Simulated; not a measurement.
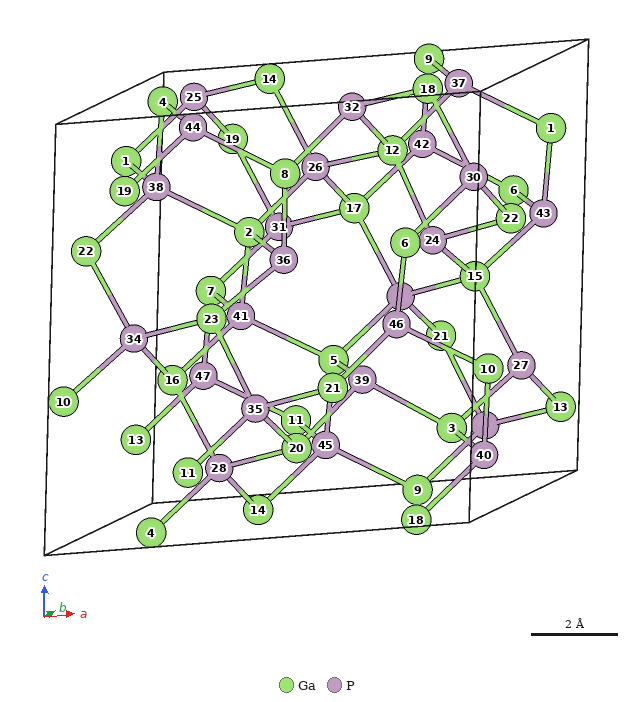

*The structure as given in the input (ball-and-stick view of the cell of the calculation, seen slightly off an axis; atoms are numbered from 1 in the order of the input). An atom can appear more than once, as a periodic image.*

Near neighbours in the periodic cell (some may lie outside the picture): Ga has 4 P at 2.37 to 2.41 Å; P has 3 Ga at 2.37 to 2.38 Å; P has 4 Ga at 2.38 to 2.41 Å.

## Run report: Ga23P24 (charge −1), geometry relaxation (part 1 of 4)

System: Ga23P24 (defect cell, 47 atoms in the cell, total charge −1).
Method: DFT PBE, scalar-relativistic, plane waves, PAW, spin-polarised.

The structure derives from a Materials Project entry. It belongs to a series of runs on one base structure; here: Ga vacancy (site b), charge -1, atoms relaxed at the host's cell. Figures and captions count atoms from 1; the log counts them from 0 in places.

### The program's output
```
Engine: dft, x86_64-unknown-linux-gnu
Pseudopotentials: kind: paw
Pseudopotential: Ga, paw, valence charge 13, recommended cutoff 420 eV (normal), Ga.paw
Pseudopotential: P, paw, valence charge 5, recommended cutoff 420 eV (normal), P.paw
Functional definition: PBE
  parameter kappa = 0.804
  parameter beta = 0.06672455060314922
  exchange = pbe_x(kappa = kappa, mu = beta*pi^2/3)
  correlation = pbe_c(beta = beta)
Crystal: 47 atoms, lattice volume = 1000.879 Å³
Basis set: ecut = 420 eV, 19509 PW (Γ), exchange–correlation on 144×144×144 points (8 copies of the dense FFT grid, shifted against one another)
Bands: 258, of which v1, the nominal top of the filled ones, is band 210 counted from 1 (209 counted from 0)
Symmetry: 3 space group operations
Space group: R3 (ITA 146), of the structure as read, at distance tolerance 1.0e-4 Å
Magnetic group: BNS 146.10 (UNI 1240), of the structure as read, at distance tolerance 1.0e-4 Å
k-points: 2 of 8 (time reversal used)
Non-local potential: Ga, projectors of the file, l = 0: 2, l = 1: 2, l = 2: 3, l = 3: 1
Non-local potential: P, projectors of the file, l = 0: 2, l = 1: 2, l = 2: 2
PAW form: soft (Blöchl's): semilocal exchange-correlation on the pseudo side does not see the compensation charge
PAW one-centre angular grid: Ga, 590 points (default); XC on 64 Gauss nodes
PAW one-centre angular grid: P, 110 points (default); XC on 64 Gauss nodes
Initial density: superposition of atomic densities (chi_scale 0.1, normalization cell)
Starting moments: Σ|m| = 2 μB on 4 of 47 sites
Initial wavefunctions: pseudopotential atomic-orbital guess
Functional: x = pbe(κ = 0.804, μ = 0.2195149727645171), c = pbe(β = 0.06672455060314922)
SCF iter   1: F=—  HF=-105161.455815 eV  |F-HF|=—  |Δ(HF+E_count)|=         —  Δρ=2.19e-2 (↑2.14e-2 ↓2.19e-2)  dr2=2.42e1  dr2_m=4.81e-2  M=1.233 μB ∫|m|=1.340 μB  β_m=0.30  ethr=3.10e-3  ⟨swp⟩=7.0  Hψ=4204  notcnv=0  defer=4
preconditioner: auto → Kerker (q_TF=auto, 2.361 Å⁻¹)  [metal: Δε(μ)=0.002 eV  Ē_g=12.885 eV  σ=0.010 eV  W_gap=0.13  n_scr=220 (ndim 8)  ℏωp=24.1 eV  f_vac=0.000  D(μ)=61.43/eV (n_scr^D=624)]
spin=Collinear: Kerker preconditioning applied to the charge; magnetization (m = ρ↑ − ρ↓) channel mixes plain (no charge-response kernel on spin).
SCF iter   2: F=—  HF=-105157.896042 eV  |F-HF|=—  |Δ(HF+E_count)|=    3.56e0  Δρ=1.64e-2 (↑1.60e-2 ↓1.64e-2)  dr2=1.26e1  dr2_m=2.84e-2  M=1.084 μB ∫|m|=1.189 μB  β_m=0.30  ethr=3.10e-3  ⟨swp⟩=2.2  Hψ=1389  notcnv=0  defer=160
SCF iter   3: F=—  HF=-105155.218252 eV  |F-HF|=—  |Δ(HF+E_count)|=    2.68e0  Δρ=4.70e-3 (↑4.70e-3 ↓4.63e-3)  dr2=8.66e-1  dr2_m=1.43e-2  M=1.285 μB ∫|m|=1.343 μB  β_m=0.30  ethr=3.01e-3  ⟨swp⟩=3.0  Hψ=1312  notcnv=0  defer=160
SCF iter   4: F=—  HF=-105155.107225 eV  |F-HF|=—  |Δ(HF+E_count)|=   1.11e-1  Δρ=2.38e-3 (↑2.38e-3 ↓2.31e-3)  dr2=2.76e-1  dr2_m=9.81e-3  M=1.088 μB ∫|m|=1.159 μB  β_m=0.30  ethr=2.06e-4  ⟨swp⟩=2.2  Hψ=2061  notcnv=0  defer=160
SCF iter   5: F=—  HF=-105155.147756 eV  |F-HF|=—  |Δ(HF+E_count)|=   4.05e-2  Δρ=1.51e-3 (↑1.51e-3 ↓1.48e-3)  dr2=1.13e-1  dr2_m=5.77e-3  M=1.051 μB ∫|m|=1.117 μB  β_m=0.30  ethr=6.56e-5  ⟨swp⟩=2.0  Hψ=903  notcnv=0  defer=160
SCF iter   6: F=—  HF=-105155.178937 eV  |F-HF|=—  |Δ(HF+E_count)|=   3.12e-2  Δρ=1.03e-3 (↑9.70e-4 ↓1.03e-3)  dr2=3.75e-2  dr2_m=3.00e-3  M=1.095 μB ∫|m|=1.149 μB  β_m=0.30  ethr=2.69e-5  ⟨swp⟩=4.0  Hψ=1764  notcnv=0  defer=160
SCF iter   7: F=—  HF=-105155.188297 eV  |F-HF|=—  |Δ(HF+E_count)|=   9.36e-3  Δρ=4.92e-4 (↑4.37e-4 ↓4.92e-4)  dr2=4.51e-3  dr2_m=1.52e-3  M=1.196 μB ∫|m|=1.239 μB  β_m=1.00  ethr=8.93e-6  ⟨swp⟩=3.0  Hψ=1769  notcnv=0  defer=160
SCF iter   8: F=—  HF=-105155.192936 eV  |F-HF|=—  |Δ(HF+E_count)|=   4.64e-3  Δρ=2.54e-4 (↑2.29e-4 ↓2.54e-4)  dr2=2.73e-3  dr2_m=1.14e-4  M=1.219 μB ∫|m|=1.262 μB  β_m=0.30  ethr=1.07e-6  ⟨swp⟩=2.8  Hψ=1329  notcnv=0  defer=160
SCF iter   9: F=—  HF=-105155.193307 eV  |F-HF|=—  |Δ(HF+E_count)|=   3.71e-4  Δρ=2.77e-4 (↑2.04e-4 ↓2.77e-4)  dr2=3.71e-3  dr2_m=2.74e-4  M=1.081 μB ∫|m|=1.135 μB  β_m=0.30  ethr=6.49e-7  ⟨swp⟩=2.2  Hψ=1325  notcnv=0  defer=160
Mixer restart at iter 9: flushing history
spin-set hold released at iteration 9 (site moments contracting): the magnetisation degrees of freedom join the quasi-Newton model from the next iteration; the mixer history was flushed
SCF iter  10: F=—  HF=-105155.193192 eV  |F-HF|=—  |Δ(HF+E_count)|=   1.15e-4  Δρ=1.68e-4 (↑1.34e-4 ↓1.68e-4)  dr2=1.63e-3  dr2_m=1.13e-4  M=1.097 μB ∫|m|=1.147 μB  β_m=0.55  ethr=6.49e-7  ⟨swp⟩=2.0  Hψ=1082  notcnv=0  defer=160
SCF iter  11: F=—  HF=-105155.193203 eV  |F-HF|=—  |Δ(HF+E_count)|=   1.06e-5  Δρ=3.88e-5 (↑3.88e-5 ↓3.71e-5)  dr2=2.60e-4  dr2_m=4.29e-6  M=1.117 μB ∫|m|=1.162 μB  β_m=0.77  ethr=3.88e-7  ⟨swp⟩=2.0  Hψ=1162  notcnv=0  defer=160
SCF iter  12: F=—  HF=-105155.193217 eV  |F-HF|=—  |Δ(HF+E_count)|=   1.37e-5  Δρ=3.83e-5 (↑2.54e-5 ↓3.83e-5)  dr2=6.62e-5  dr2_m=5.07e-6  M=1.134 μB ∫|m|=1.177 μB  β_m=0.89  ethr=6.20e-8  ⟨swp⟩=2.0  Hψ=1187  notcnv=0  defer=160
SCF iter  13: F=—  HF=-105155.193228 eV  |F-HF|=—  |Δ(HF+E_count)|=   1.16e-5  Δρ=2.91e-5 (↑2.31e-5 ↓2.91e-5)  dr2=2.51e-5  dr2_m=4.35e-6  M=1.150 μB ∫|m|=1.194 μB  β_m=0.86  ethr=1.58e-8  ⟨swp⟩=2.5  Hψ=1719  notcnv=0  defer=160
SCF iter  14: F=—  HF=-105155.193234 eV  |F-HF|=—  |Δ(HF+E_count)|=   5.90e-6  Δρ=2.63e-5 (↑2.13e-5 ↓2.63e-5)  dr2=2.04e-5  dr2_m=3.93e-6  M=1.164 μB ∫|m|=1.207 μB  β_m=0.90  ethr=3.72e-9  ⟨swp⟩=21.2  Hψ=12011  notcnv=0
SCF iter  15: F=—  HF=-105155.193247 eV  |F-HF|=—  |Δ(HF+E_count)|=   1.26e-5  Δρ=3.38e-5 (↑2.60e-5 ↓3.38e-5)  dr2=4.37e-5  dr2_m=6.04e-6  M=1.191 μB ∫|m|=1.236 μB  β_m=0.58  ethr=4.85e-9  ⟨swp⟩=2.8  Hψ=1718  notcnv=0
SCF iter  16: F=-105155.193225 eV  HF=-105155.193270 eV  |F-HF|=4.45e-5  |Δ(HF+E_count)|=   2.31e-5  Δρ=3.35e-5 (↑2.62e-5 ↓3.35e-5)  dr2=6.00e-5  dr2_m=6.24e-6  M=1.239 μB ∫|m|=1.284 μB  β_m=0.53  ethr=4.85e-9  ⟨swp⟩=3.5  Hψ=1735  notcnv=0
SCF iter  17: F=-105155.193246 eV  HF=-105155.193302 eV  |F-HF|=5.58e-5  |Δ(HF+E_count)|=   3.20e-5  Δρ=4.68e-5 (↑3.42e-5 ↓4.68e-5)  dr2=8.24e-5  dr2_m=1.14e-5  M=1.310 μB ∫|m|=1.357 μB  β_m=0.47  ethr=4.85e-9  ⟨swp⟩=3.8  Hψ=1870  notcnv=0
SCF iter  18: F=-105155.193276 eV  HF=-105155.193376 eV  |F-HF|=9.98e-5  |Δ(HF+E_count)|=   7.39e-5  Δρ=7.27e-5 (↑5.33e-5 ↓7.27e-5)  dr2=1.64e-4  dr2_m=2.83e-5  M=1.418 μB ∫|m|=1.466 μB  β_m=0.48  ethr=4.85e-9  ⟨swp⟩=4.0  Hψ=1909  notcnv=0
SCF iter  19: F=-105155.193401 eV  HF=-105155.193603 eV  |F-HF|=2.02e-4  |Δ(HF+E_count)|=   2.27e-4  Δρ=1.24e-4 (↑9.29e-5 ↓1.24e-4)  dr2=3.87e-4  dr2_m=8.65e-5  M=1.593 μB ∫|m|=1.644 μB  β_m=0.65  ethr=4.85e-9  ⟨swp⟩=4.2  Hψ=2212  notcnv=0
SCF iter  20: F=-105155.194275 eV  HF=-105155.194504 eV  |F-HF|=2.29e-4  |Δ(HF+E_count)|=   9.01e-4  Δρ=1.58e-4 (↑1.00e-4 ↓1.58e-4)  dr2=5.20e-4  dr2_m=1.18e-4  M=1.871 μB ∫|m|=1.931 μB  β_m=1.00  ethr=4.85e-9  ⟨swp⟩=4.5  Hψ=2452  notcnv=0  defer=40
SCF iter  21: F=-105155.194290 eV  HF=-105155.194611 eV  |F-HF|=3.22e-4  |Δ(HF+E_count)|=   1.07e-4  Δρ=1.55e-4 (↑1.07e-4 ↓1.55e-4)  dr2=6.25e-4  dr2_m=1.11e-4  M=1.888 μB ∫|m|=1.950 μB  β_m=0.71  ethr=4.85e-9  ⟨swp⟩=2.8  Hψ=1638  notcnv=0  defer=40
SCF iter  22: F=-105155.193714 eV  HF=-105155.195050 eV  |F-HF|=1.34e-3  |Δ(HF+E_count)|=   4.39e-4  Δρ=2.03e-4 (↑9.37e-5 ↓2.03e-4)  dr2=1.80e-3  dr2_m=9.95e-5  M=1.947 μB ∫|m|=2.015 μB  β_m=0.54  ethr=4.85e-9  ⟨swp⟩=4.0  Hψ=2227  notcnv=0  defer=40  recentre
SCF iter  23: F=-105155.193407 eV  HF=-105155.193702 eV  |F-HF|=2.96e-4  |Δ(HF+E_count)|=   1.35e-3  Δρ=1.51e-4 (↑1.14e-4 ↓1.51e-4)  dr2=5.67e-4  dr2_m=1.25e-4  M=1.645 μB ∫|m|=1.697 μB  β_m=0.71  ethr=4.85e-9  ⟨swp⟩=5.5  Hψ=2622  notcnv=0  defer=40  recentre
SCF iter  24: F=-105155.193272 eV  HF=-105155.193965 eV  |F-HF|=6.93e-4  |Δ(HF+E_count)|=   2.63e-4  Δρ=2.12e-4 (↑1.55e-4 ↓2.12e-4)  dr2=1.22e-3  dr2_m=2.27e-4  M=1.752 μB ∫|m|=1.804 μB  β_m=0.42  ethr=4.85e-9  ⟨swp⟩=3.8  Hψ=2037  notcnv=0  defer=80  recentre
SCF iter  25: F=-105155.194528 eV  HF=-105155.194761 eV  |F-HF|=2.33e-4  |Δ(HF+E_count)|=   7.96e-4  Δρ=1.46e-4 (↑1.05e-4 ↓1.46e-4)  dr2=4.86e-4  dr2_m=1.03e-4  M=1.945 μB ∫|m|=2.007 μB  β_m=0.46  ethr=4.85e-9  ⟨swp⟩=4.5  Hψ=2314  notcnv=0  defer=80
SCF iter  26: F=-105155.194595 eV  HF=-105155.194908 eV  |F-HF|=3.13e-4  |Δ(HF+E_count)|=   1.47e-4  Δρ=9.08e-5 (↑6.59e-5 ↓9.08e-5)  dr2=4.24e-4  dr2_m=3.75e-5  M=1.990 μB ∫|m|=2.065 μB  β_m=0.49  ethr=4.85e-9  ⟨swp⟩=4.0  Hψ=2324  notcnv=0  defer=120
SCF iter  27: F=-105155.194215 eV  HF=-105155.194689 eV  |F-HF|=4.74e-4  |Δ(HF+E_count)|=   2.19e-4  Δρ=1.74e-4 (↑1.25e-4 ↓1.74e-4)  dr2=8.30e-4  dr2_m=1.49e-4  M=1.931 μB ∫|m|=1.991 μB  β_m=0.58  ethr=4.85e-9  ⟨swp⟩=4.5  Hψ=2353  notcnv=0  defer=160  recentre
SCF iter  28: F=-105155.194920 eV  HF=-105155.194927 eV  |F-HF|=7.68e-6  |Δ(HF+E_count)|=   2.38e-4  Δρ=2.45e-5 (↑1.71e-5 ↓2.45e-5)  dr2=1.62e-5  dr2_m=2.72e-6  M=1.980 μB ∫|m|=2.049 μB  β_m=0.61  ethr=4.85e-9  ⟨swp⟩=4.0  Hψ=2275  notcnv=0  defer=160
SCF iter  29: F=-105155.194930 eV  HF=-105155.194930 eV  |F-HF|=4.87e-7  |Δ(HF+E_count)|=   3.01e-6  Δρ=4.38e-6 (↑4.38e-6 ↓3.85e-6)  dr2=1.50e-6  dr2_m=3.08e-8  M=1.983 μB ∫|m|=2.054 μB  ethr=3.72e-9  ⟨swp⟩=17.2  Hψ=9643  notcnv=0
at 8 of the mixer's solves, the last at iteration 25, it left a direction of its history that read negative out of its fit and stepped the other way along it
SCF 1 converged in 29 iterations: F = -105155.194930 eV  dr2 = 1.50e-6
  greatest PAW one-centre occupation: 0.994 electrons in one spin orbital (limit 2), on the Ga atom at site 21 (counted from 0), in its partial waves of l = 2
relax step   1: F+E_penalty+E_count = -105155.19492972 eV  Δ(F+E_penalty+E_count) = +0.000e0 eV  max|allowed force component| = 9.987e-2 eV/Å  Δτ_max = 0.0000 Å  (29 SCF iters, dr2 threshold 1.56e-5 eV, accepted)
Initial density: handed on by an earlier stage of this run
Starting moments: Σ|m| = 2 μB on 4 of 47 sites; this step starts from the density that it was given
Initial wavefunctions: those handed on with the density
iter 1 solved again at ethr=4.63e-7 eV; its pass at ethr=3.10e-3 eV (dr2=1.95e-3 eV) is discarded
SCF iter   1: F=—  HF=-105155.202608 eV  |F-HF|=—  |Δ(HF+E_count)|=         —  Δρ=3.01e-4 (↑2.98e-4 ↓3.01e-4)  dr2=2.12e-3  dr2_m=2.93e-5  M=1.989 μB ∫|m|=2.060 μB  β_m=0.30  ethr=4.63e-7  ⟨swp⟩=3.0  Hψ=2921  notcnv=0  defer=160
preconditioner: auto → Resta (q_TF=auto, 2.361 Å⁻¹)  ε∞=4.1  [insulator: Δε(μ)=0.032 eV  Ē_g=13.637 eV  σ=0.010 eV  W_gap=0.97  n_scr=220 (ndim 8)  ℏωp=24.1 eV  f_vac=0.021  D(μ)=3.99/eV (n_scr^D=12)  ε∞_Penn≈4.1]
spin=Collinear: Resta preconditioning applied to the charge; magnetization (m = ρ↑ − ρ↓) channel mixes plain (no charge-response kernel on spin).
SCF iter   2: F=—  HF=-105155.202478 eV  |F-HF|=—  |Δ(HF+E_count)|=   1.30e-4  Δρ=2.18e-4 (↑2.16e-4 ↓2.18e-4)  dr2=1.06e-3  dr2_m=1.88e-5  M=1.988 μB ∫|m|=2.059 μB  β_m=0.65  ethr=4.63e-7  ⟨swp⟩=1.0  Hψ=872  notcnv=0  defer=160
SCF iter   3: F=—  HF=-105155.202397 eV  |F-HF|=—  |Δ(HF+E_count)|=   8.09e-5  Δρ=3.35e-5 (↑2.70e-5 ↓3.35e-5)  dr2=6.87e-5  dr2_m=8.90e-7  M=1.988 μB ∫|m|=2.059 μB  β_m=0.62  ethr=2.53e-7  ⟨swp⟩=2.0  Hψ=1191  notcnv=0  defer=160
SCF iter   4: F=—  HF=-105155.202790 eV  |F-HF|=—  |Δ(HF+E_count)|=   3.93e-4  Δρ=1.53e-5 (↑1.12e-5 ↓1.53e-5)  dr2=8.18e-6  dr2_m=5.04e-7  M=1.986 μB ∫|m|=2.058 μB  β_m=0.73  ethr=1.64e-8  ⟨swp⟩=2.0  Hψ=1175  notcnv=0  defer=160
SCF iter   5: F=—  HF=-105155.202792 eV  |F-HF|=—  |Δ(HF+E_count)|=   1.51e-6  Δρ=4.47e-6 (↑4.47e-6 ↓4.14e-6)  dr2=1.37e-6  dr2_m=2.47e-8  M=1.987 μB ∫|m|=2.058 μB  β_m=0.74  ethr=1.95e-9  ⟨swp⟩=3.0  Hψ=1239  notcnv=0  defer=160
SCF iter   6: F=—  HF=-105155.202792 eV  |F-HF|=—  |Δ(HF+E_count)|=   2.91e-7  Δρ=2.33e-6 (↑1.46e-6 ↓2.33e-6)  dr2=3.15e-7  dr2_m=1.12e-8  M=1.986 μB ∫|m|=2.058 μB  β_m=0.78  ethr=3.26e-10  ⟨swp⟩=2.5  Hψ=1207  notcnv=0  defer=160
iter 7 did not close the SCF: its close was put off for a magnetic moment that had not settled (scf_convergence_deferred on its scf_iter line)
SCF iter   7: F=-105155.202792 eV  HF=-105155.202792 eV  |F-HF|=7.77e-9  |Δ(HF+E_count)|=   6.42e-8  Δρ=6.38e-7 (↑6.25e-7 ↓6.38e-7)  dr2=2.57e-8  dr2_m=7.13e-10  M=1.986 μB ∫|m|=2.058 μB  β_m=0.83  ethr=2.38e-11  ⟨swp⟩=16.8  Hψ=7341  notcnv=0
SCF iter   8: F=-105155.202792 eV  HF=-105155.202792 eV  |F-HF|=1.05e-9  |Δ(HF+E_count)|=   1.84e-8  Δρ=2.41e-7 (↑2.13e-7 ↓2.41e-7)  dr2=2.21e-9  dr2_m=8.20e-11  M=1.986 μB ∫|m|=2.058 μB  ethr=6.12e-12  ⟨swp⟩=6.0  Hψ=6159  notcnv=0
SCF 2 converged in 8 iterations: F = -105155.202792 eV  dr2 = 2.21e-9
relax step   2: F+E_penalty+E_count = -105155.20279193 eV  Δ(F+E_penalty+E_count) = -7.862e-3 eV  max|allowed force component| = 4.300e-2 eV/Å  Δτ_max = 0.0124 Å  (8 SCF iters, accepted)
SCF iter   1: F=—  HF=-105155.203826 eV  |F-HF|=—  |Δ(HF+E_count)|=         —  Δρ=1.50e-4 (↑1.48e-4 ↓1.50e-4)  dr2=5.98e-4  dr2_m=1.57e-5  M=1.993 μB ∫|m|=2.065 μB  β_m=0.30  ethr=1.47e-6  ⟨swp⟩=4.0  Hψ=2180  notcnv=0  defer=160
preconditioner: auto → Resta (q_TF=auto, 2.361 Å⁻¹)  ε∞=4.1  [insulator: Δε(μ)=0.034 eV  Ē_g=13.638 eV  σ=0.010 eV  W_gap=0.98  n_scr=220 (ndim 8)  ℏωp=24.1 eV  f_vac=0.021  D(μ)=2.60/eV (n_scr^D=6)  ε∞_Penn≈4.1]
spin=Collinear: Resta preconditioning applied to the charge; magnetization (m = ρ↑ − ρ↓) channel mixes plain (no charge-response kernel on spin).
SCF iter   2: F=—  HF=-105155.203790 eV  |F-HF|=—  |Δ(HF+E_count)|=   3.56e-5  Δρ=1.08e-4 (↑1.07e-4 ↓1.08e-4)  dr2=2.79e-4  dr2_m=1.02e-5  M=1.993 μB ∫|m|=2.065 μB  β_m=0.63  ethr=1.42e-7  ⟨swp⟩=2.0  Hψ=1394  notcnv=0  defer=160
SCF iter   3: F=—  HF=-105155.203793 eV  |F-HF|=—  |Δ(HF+E_count)|=   3.39e-6  Δρ=1.96e-5 (↑1.96e-5 ↓1.92e-5)  dr2=2.02e-5  dr2_m=3.70e-7  M=1.994 μB ∫|m|=2.066 μB  β_m=0.62  ethr=6.65e-8  ⟨swp⟩=2.0  Hψ=1203  notcnv=0  defer=160
SCF iter   4: F=—  HF=-105155.204164 eV  |F-HF|=—  |Δ(HF+E_count)|=   3.71e-4  Δρ=9.85e-6 (↑6.34e-6 ↓9.85e-6)  dr2=3.31e-6  dr2_m=2.54e-7  M=1.993 μB ∫|m|=2.066 μB  β_m=0.69  ethr=4.82e-9  ⟨swp⟩=3.0  Hψ=1186  notcnv=0  defer=160
SCF iter   5: F=—  HF=-105155.204165 eV  |F-HF|=—  |Δ(HF+E_count)|=   3.57e-7  Δρ=2.64e-6 (↑2.35e-6 ↓2.64e-6)  dr2=2.55e-7  dr2_m=2.02e-8  M=1.994 μB ∫|m|=2.066 μB  β_m=0.76  ethr=7.87e-10  ⟨swp⟩=2.5  Hψ=1208  notcnv=0  defer=160
iter 6 did not close the SCF: its close was put off for a magnetic moment that had not settled (scf_convergence_deferred on its scf_iter line)
SCF iter   6: F=-105155.204165 eV  HF=-105155.204165 eV  |F-HF|=3.74e-8  |Δ(HF+E_count)|=   9.37e-8  Δρ=1.13e-6 (↑7.95e-7 ↓1.13e-6)  dr2=6.66e-8  dr2_m=2.84e-9  M=1.994 μB ∫|m|=2.066 μB  β_m=0.77  ethr=2.38e-11  ⟨swp⟩=16.2  Hψ=7435  notcnv=0
SCF iter   7: F=-105155.204165 eV  HF=-105155.204165 eV  |F-HF|=6.42e-9  |Δ(HF+E_count)|=   9.65e-9  Δρ=3.94e-7 (↑3.24e-7 ↓3.94e-7)  dr2=1.07e-8  dr2_m=2.43e-10  M=1.994 μB ∫|m|=2.066 μB  ethr=1.59e-11  ⟨swp⟩=6.2  Hψ=6322  notcnv=0
SCF 3 converged in 7 iterations: F = -105155.204165 eV  dr2 = 1.07e-8
  greatest PAW one-centre occupation: 0.994 electrons in one spin orbital (limit 2), on the Ga atom at site 14 (counted from 0), in its partial waves of l = 2
relax step   3: F+E_penalty+E_count = -105155.20416473 eV  Δ(F+E_penalty+E_count) = -1.373e-3 eV  max|allowed force component| = 5.819e-3 eV/Å  Δτ_max = 0.0102 Å  (7 SCF iters, accepted)
```

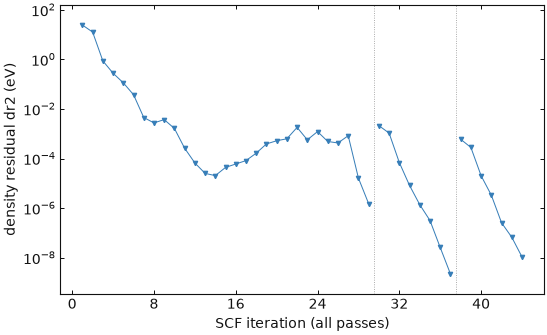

*Convergence of the self-consistent field: density residual dr2 against the SCF iteration. The dotted lines part the SCF passes of the relaxation: geometry steps, rejected trials and re-solves on a re-selected basis.*

The passes take 29, 8 and 7 iterations.

Run time: a run of the PBE relaxation behind this (47 atoms in its input) took 5.7 min on 4 threads of Arm Neoverse V2, with a peak memory of 4.4 GiB. Command: `dft run input.yaml --threads 4 --pin off --max-ram 6144MiB --backend cpu --events-out ev --progress --plain --runs-dir out`. The machine was shared, so the time is rough. The program was a development build.
